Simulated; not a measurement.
**TaN: band-structure calculation**

The run: band-structure calculation of TaN (P-6m2, 2 atoms in the cell). Method and program: DFT r2SCAN, scalar-relativistic, plane waves, PAW, no spin polarisation.

The structure derives from an entry of the Crystallography Open Database. Figures and captions count atoms from 1; the log counts them from 0 in places.

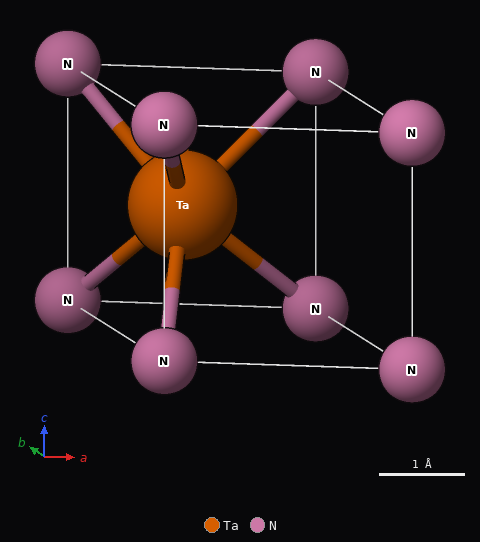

*The input geometry (ball-and-stick view of the cell of the calculation, seen slightly off an axis).*

Near neighbours in the crystal (not all of them lie inside the picture): Ta has 6 N at 2.24 Å and 8 Ta at 2.90 to 2.95 Å; N has 6 Ta at 2.24 Å.

### Summary

| quantity | value |
| --- | --- |
| outcome | converged |
| space group (tolerance 0.01 Å) | P-6m2 (187) |
| electrons treated | 18 |
| free energy | −10331.7994 eV |
| Fermi energy | 19.917 eV |
| gap on the k-point mesh | none (metallic) |
| pressure | −4.94 GPa |
| largest force (length of the vector) | under 0.001 eV/Å |
| hardware | 1 thread of Arm Neoverse V2, 24 GiB of memory available, shared host |
| wall time | 62 s |
| peak memory | 0.49 GiB |

### Notes

Spin–orbit coupling is left out, which matters for Ta.

### The input
```yaml
crystal:
  lattice:
    - [2.9501846799, 0.0, 0.0]
    - [-1.4750923399, 2.5549348786, 0.0]
    - [0.0, 0.0, 2.8977716016]
  atoms:
    - { symbol: Ta, position: [0.3333333333, 0.6666666667, 0.5] }
    - { symbol: "N", position: [0.0, 0.0, 0.0] }
basis:
  ecutwfc: 500
kpoints:
  mp_grid: { grid: [18, 18, 14] }
  band_path:
    path:
      - [[0.0, 0.0, 0.0], [0.5, 0.0, 0.0], [0.33333333, 0.33333333, 0.0], [0.0, 0.0, 0.0], [0.0, 0.0, 0.5], [0.5, 0.0, 0.5], [0.33333333, 0.33333333, 0.5], [0.0, 0.0, 0.5]]
      - [[0.5, 0.0, 0.5], [0.5, 0.0, 0.0]]
      - [[0.33333333, 0.33333333, 0.5], [0.33333333, 0.33333333, 0.0]]
    npoints: 14
hamiltonian:
  xc: r2scan
scf:
  occupations: { method: gaussian, width: 0.1 }
  n_extra_bands: 6
output:
  forces: true
  stress: true
  eigenvalues: true
  populations: true
  dos: { projected: true, de: 0.02, nscf_kmesh: { grid: [27, 27, 21] } }
  bader: true
  write_density: true
  write_potential: true
  elf: true
  volumetric_format: npy
```

Command:
```bash
dft run input.yaml --threads 1 --pin off --max-ram 2560MiB --backend cpu --events-out ev --progress --plain --runs-dir out
```

### Log
```
scf.n_extra_bands = 6 over 9 filled bands (N_el = 18.0): the run solves 15 bands
Engine: dft, aarch64-unknown-linux-gnu
Pseudopotentials: kind: paw
Pseudopotential: Ta, paw, valence charge 13, recommended cutoff 500 eV (meta_gga), Ta.paw
Pseudopotential: N, paw, valence charge 5, recommended cutoff 500 eV (meta_gga), N.paw
Functional definition: r2SCAN
  parameter k0 = 0.174
  parameter k1 = 0.065
  parameter a1 = 4.9479
  exchange = r2scan_x(k0 = k0, k1 = k1, a1 = a1)
  correlation = r2scan_c
Crystal: 2 atoms, lattice volume = 21.842 Å³
Basis set: ecut = 500 eV, 551 PW (Γ), exchange–correlation on 96×96×96 points (64 copies of the dense FFT grid, shifted against one another)
Bands: 15, of which v1, the nominal top of the filled ones, is band 9 counted from 1 (8 counted from 0)
Symmetry: 12 space group operations
Space group: P-6m2 (ITA 187), of the structure as read, at distance tolerance 2.8e-5 Å
k-points: 296 of 4536 (time reversal used)
Non-local potential: Ta, projectors of the file, l = 0: 3, l = 1: 2, l = 2: 2, l = 3: 1
Non-local potential: N, projectors of the file, l = 0: 2, l = 1: 2, l = 2: 1
PAW form: soft (Blöchl's): semilocal exchange-correlation on the pseudo side does not see the compensation charge
PAW frozen core: Ta, regenerated for the run's functional (the file was generated under x = pbe(κ = 0.804, μ = 0.2195149727645171), c = pbe(β = 0.06672455060314922))
PAW frozen core: N, regenerated for the run's functional (the file was generated under x = pbe(κ = 0.804, μ = 0.2195149727645171), c = pbe(β = 0.06672455060314922))
PAW one-centre angular grid: Ta, 590 points (default); XC on 160 Gauss nodes
PAW one-centre angular grid: N, 302 points (default); XC on 160 Gauss nodes
Initial density: superposition of atomic densities (neutral atoms: chi_scale 0, normalization atom), corrected by the library's trained network
Initial wavefunctions: pseudopotential atomic-orbital guess
Functional: x = r2scan, c = r2scan; τ floored in thin density (d = 2e-4 eV/Å³)
SCF iter   1: F=—  HF=-10331.700418 eV  |F-HF|=—  |Δ(HF+E_count)|=         —  Δρ=1.10e-2  dr2=9.41e-3  dr2_τ=1.16e-1  ethr=1.77e-3  ⟨swp⟩=5.8  Hψ=24929  notcnv=0
preconditioner: auto → none  [metal: Δε(μ)=0.061 eV  Ē_g=13.813 eV  σ=0.100 eV  W_gap=0.33  n_scr=8 (ndim 8)  ℏωp=25.1 eV  f_vac=0.000  D(μ)=0.05/eV (n_scr^D=0)  sad-step TF]
SCF iter   2: F=—  HF=-10331.795933 eV  |F-HF|=—  |Δ(HF+E_count)|=   9.55e-2  Δρ=8.45e-3  dr2=8.55e-3  dr2_τ=5.76e-4  ethr=5.23e-5  ⟨swp⟩=2.0  Hψ=9626  notcnv=0  defer=440
SCF iter   3: F=—  HF=-10331.799861 eV  |F-HF|=—  |Δ(HF+E_count)|=   3.93e-3  Δρ=4.75e-3  dr2=3.84e-3  dr2_τ=5.59e-4  ethr=4.75e-5  ⟨swp⟩=2.0  Hψ=6050  notcnv=0  defer=440
SCF iter   4: F=—  HF=-10331.799641 eV  |F-HF|=—  |Δ(HF+E_count)|=   2.20e-4  Δρ=2.82e-3  dr2=1.81e-3  dr2_τ=1.15e-4  ethr=2.13e-5  ⟨swp⟩=1.3  Hψ=4330  notcnv=0  defer=440
SCF iter   5: F=—  HF=-10331.799379 eV  |F-HF|=—  |Δ(HF+E_count)|=   2.62e-4  Δρ=5.56e-4  dr2=6.61e-5  dr2_τ=4.54e-6  ethr=1.00e-5  ⟨swp⟩=2.2  Hψ=5067  notcnv=0  defer=440
SCF iter   6: F=—  HF=-10331.799374 eV  |F-HF|=—  |Δ(HF+E_count)|=   5.10e-6  Δρ=3.36e-5  dr2=2.38e-7  dr2_τ=4.26e-8  ethr=3.67e-7  ⟨swp⟩=2.1  Hψ=5162  notcnv=0  defer=440
SCF iter   7: F=-10331.799374 eV  HF=-10331.799374 eV  |F-HF|=1.73e-9  |Δ(HF+E_count)|=   8.16e-8  Δρ=1.19e-5  dr2=2.15e-8  dr2_τ=1.27e-9  ethr=5.56e-10  ⟨swp⟩=13.7  Hψ=31551  notcnv=0
SCF 1 converged in 7 iterations: F = -10331.799374 eV  dr2 = 2.15e-8
  greatest PAW one-centre occupation: 0.998 electrons in one spin orbital (limit 2), on the Ta atom at site 0 (counted from 0), in its partial waves of l = 0
NSCF: frozen V_eff on 129 k-points
NSCF: frozen V_eff on 825 k-points
SCF converged after 7 iterations
Free energy (F): -10331.799374 eV
Harris-Foulkes:  -10331.799374 eV  (|F-HF|=1.73e-9)
Internal energy: -10331.799124 eV  (E = F + TS)
E sigma→0 (E₀):  -10331.799249 eV
Entropy (-TS):   -0.000250 eV (-0.125 meV/atom)
Fermi energy:    19.917210 eV
--- Per-component energies (eV) ---
  E_band       = -73.338341
  E_kinetic    = 500.263968
  E_local      = -612.598975  (includes V_loc(G=0)·N_el)
  E_nonlocal   = 59.219760
  E_hartree    = 206.221500
  E_xc         = -265.519314
  E_vxc        = -308.093329  (∫ρ·V_xc dr)
  E_paw        = -8551.988429  (= ΣΔE_a)
  E_vpaw       = -140.381315  (= ΣTr[D̂ρ^β])
  E_aug_tail   = 0.000080  (compensation charges beyond the density's cutoff)
  E_vtau       = 15.807419  (kinetic-family band-sum trace: ∫τ·v_τ [+ j·A + Jᵃ·Aᵃ] dr)
  E_ewald      = -1666.611869
  E_core_change = -0.785845  (= ΣΔE_core)
  E_smearing   = -0.000250  (= −TS)
  E_closure    = 0.000000  (closes the sum)
  Σ components = -10331.799374   (vs F -10331.799374, Δ=0.00e0)
--- Forces (eV/Å), atoms counted from 1 ---
  atom   1  Ta     0.00000000    -0.00000000     0.00000000
  atom   2  N      0.00000000    -0.00000000     0.00000000
  max |Σ_I F_I| component: 3.33e-16 eV/Å
--- Stress (GPa, compression-positive) ---
       -4.805906       0.000000      -0.000000
        0.000000      -4.805906       0.000000
       -0.000000       0.000000      -5.221006
  P = ⅓ Tr σ = -4.9443 GPa (-49.443 kbar)
--- Band table (eV; the first three rows and the last of 296) ---
  k-point 0: bands = ["-50.5363", "-16.2068", "-15.9516", "-15.9516", "1.2336", "15.1534", "15.1534", "15.5842", "16.7649", "22.2768", "23.5780", "23.5780", "24.0810", "24.0810", "33.5880"]
  k-point 1: bands = ["-50.5339", "-16.2548", "-15.9478", "-15.9478", "1.3366", "15.1114", "15.1960", "15.1960", "17.1677", "22.4745", "22.8803", "22.8803", "24.5939", "24.5939", "33.8188"]
  k-point 2: bands = ["-50.5270", "-16.3872", "-15.9372", "-15.9372", "1.6313", "14.2002", "15.3168", "15.3168", "17.9469", "21.9653", "21.9653", "22.9987", "24.9518", "24.9518", "34.4394"]
  k-point 295: bands = ["-50.4017", "-16.8132", "-16.5525", "-16.5014", "3.2003", "11.5514", "13.1116", "15.7563", "19.3656", "24.5255", "24.9287", "26.7546", "27.7917", "29.7367", "31.7642"]
--- Löwdin populations: 2 sites ---
  site symbol       q [e]
     0     Ta     12.1771
     1      N      5.7314
  spilling = 0.005085 (of n_electrons = 18.000000)
--- Bader charges: 2 sites ---
  site symbol  charge [e]  shift [e]
     0     Ta      1.6631     0.0017
     1      N     -1.6631     0.0017
  estimated error of the sums over rays = 5.9e-4 e
```

### File bader_charges.tsv
```
# site	symbol	x_ang	y_ang	z_ang	partial_charge_e	electrons	volume_ang3	relative_density_drop	shared_charge_e	partial_wave_shift_e
# quadrature_error_electrons = 5.9e-4
0	Ta	0.0000	1.7033	1.4489	1.66306	71.33694	11.74	-	1.66306	0.00168
1	N	0.0000	0.0000	0.0000	-1.66306	8.66306	10.11	-	-1.66306	0.00168
```

### File populations.tsv
```
# site	symbol	l	j	q
# orbitals = lowdin
# n_electrons = 18.000000
# spilling = 0.005085
0	Ta	0_5S	-	1.950490
0	Ta	0_6S	-	0.531539
0	Ta	1_5P	-	5.984003
0	Ta	2_5D	-	3.711028
1	N	0_2S	-	1.502670
1	N	1_2P	-	4.228738
```

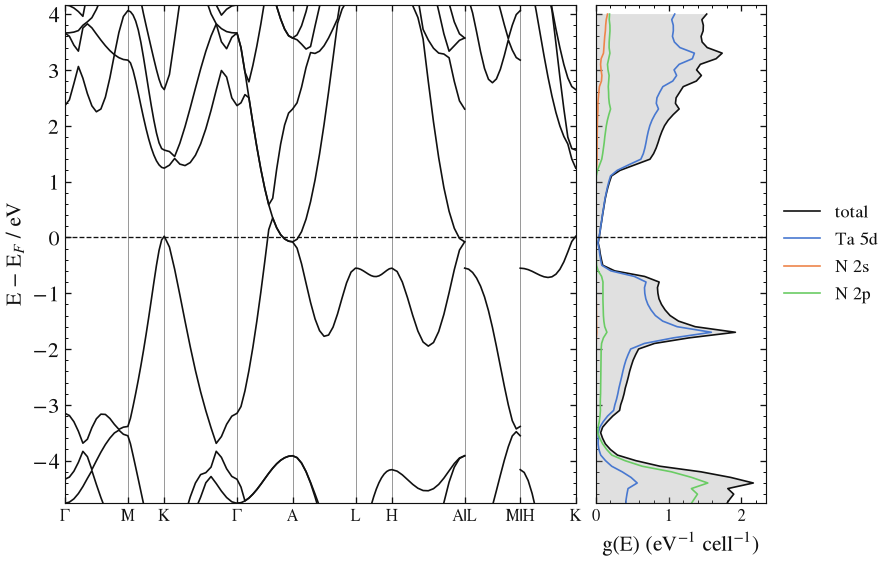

*Band structure along Γ–M–K–Γ–A–L–H–A|L–M|H–K and density of states (projected on Löwdin-orthogonalised atomic shells), with energies from the Fermi level.*

Bands cross the Fermi level: a metal at this level of theory.

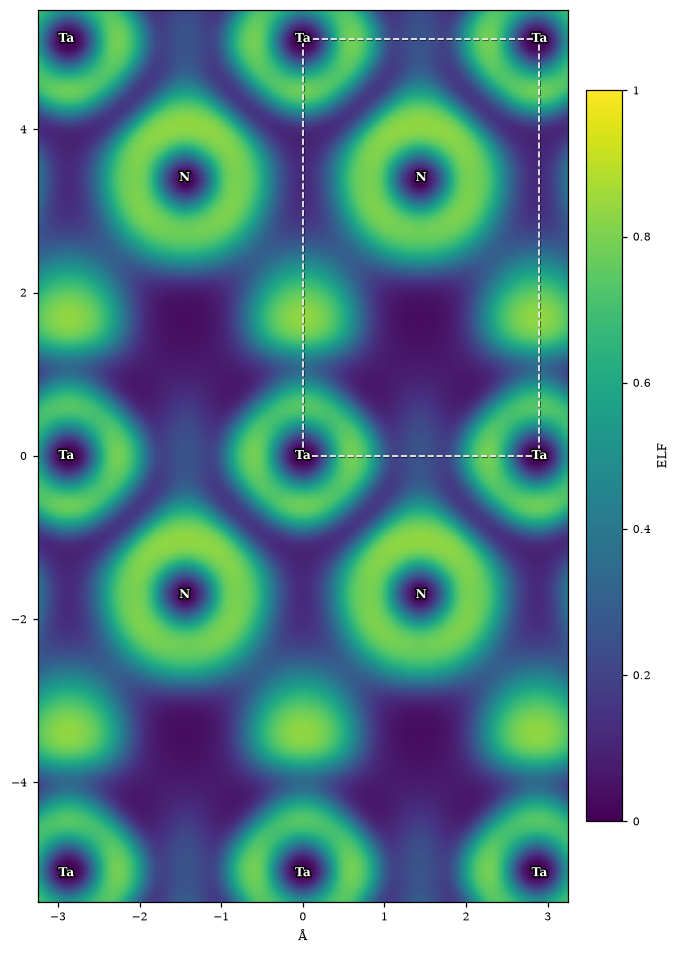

*Electron localisation function on the (110) plane of the conventional cell.*

The section cuts through Ta and N sites. Ta–N (2.24 Å): the ELF is about 0.20 at the midpoint; no shared pair; the contact is polar. Ta–Ta (2.90 Å): the ELF is about 0.25 at the midpoint; no localised pair between them. The strong features right at Ta lie inside the PAW spheres (semicore, d or f shells) and say nothing about bonding. The fields are those of the smooth PAW valence density.

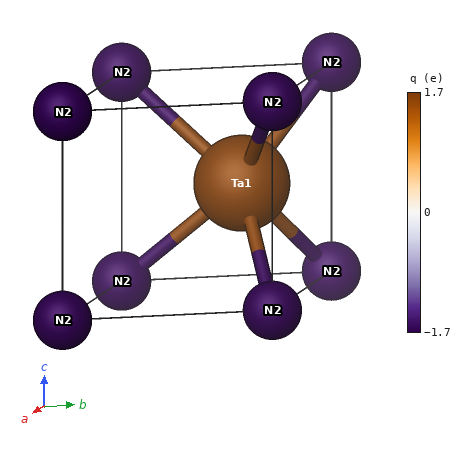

*Bader charges, as the colour of each atom (ball-and-stick view of the cell of the calculation, seen slightly off an axis; atoms are numbered from 1 in the order of the input).*

By element: Ta +1.66 and N −1.66 e.
